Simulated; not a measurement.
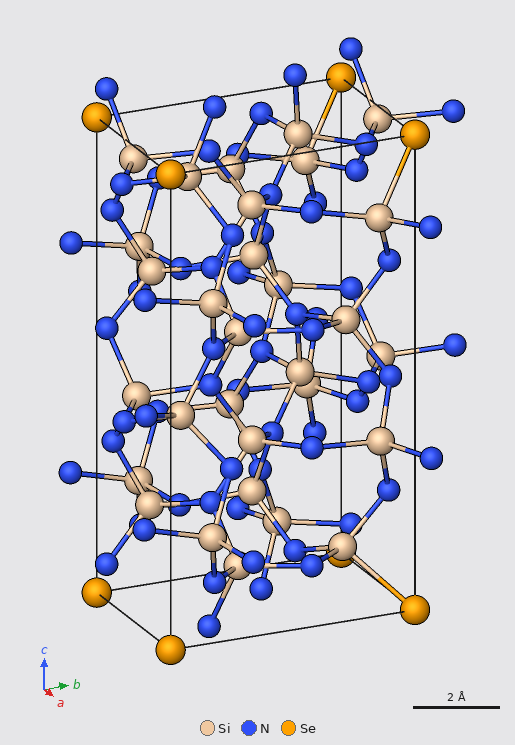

Drawn in the ball-and-stick manner and seen slightly off an axis. The edges of the simulation cell are marked. Some atoms of the next cells are drawn as well.

The cell is given by a = 7.752 Å, b = 7.752 Å, c = 11.238 Å, α = 90.00°, β = 90.00°, γ = 120.00°.

Pairs joined by sticks: N–Si up to 2.11 Å, Se–Si up to 2.68 Å (cut-off distances).

The composition is Si$_{24}$SeN$_{31}$.

Give the coordination environment of N.

Answer. Three Si at about 1.7 to 1.8 Å.

What kind of network do the bonds form?

Answer. The bonds build a three-dimensional framework.

Its origin is a structure listed in the Materials Project, repeated into a supercell with a point defect put in. The atoms were relaxed in a fixed cell with DFT, PBE, plane-wave PAW, scalar-relativistic.

At this level of theory the cell isn't at rest (compressed, at 12 GPa), so its distances can differ from those at equilibrium, the more so the softer the solid.

Run time: the run behind this (56 atoms in its input) needed 9.9 min on one thread of AMD EPYC 9R14 (Zen 4). Command: `dft run input.yaml --threads 1 --pin off --max-ram 3072MiB --backend cpu --events-out ev --progress --plain --runs-dir out`. The host was shared with other jobs. The program was a development build.
